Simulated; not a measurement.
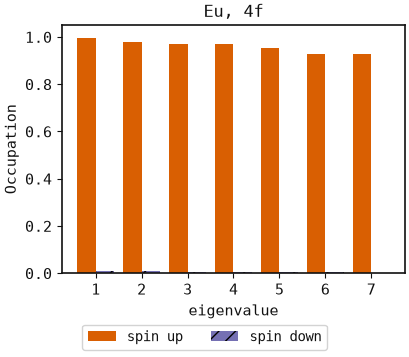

What does the plot show?

Eigenvalues of the local occupation matrix of the f shell (Löwdin-orthogonalised atomic projectors). System: EuMn₂As₂, space group P-3m1 (No. 164), 5 atoms in the cell. Method: DFT PBE, scalar-relativistic, plane waves, PAW, spin-polarised, 9×9×6 k mesh, 420 eV cutoff.

Counting eigenvalues over 0.6 as filled, Eu has 7 filled f states (f⁷), 7 up and 0 down; the eigenvalues sum to 6.8.

The run may have settled in a state above the lowest, so this need not be the ground state. Spin-orbit coupling is left out, which matters for Eu. Open shells can settle in several states, and this one need not be the lowest.

Timing: the PBE cell relaxation behind this (5 atoms in its input) took 23 s of wall time on 8 threads of Arm Neoverse V2, with a peak memory of 0.91 GiB. The host was shared, and the program was a development build.
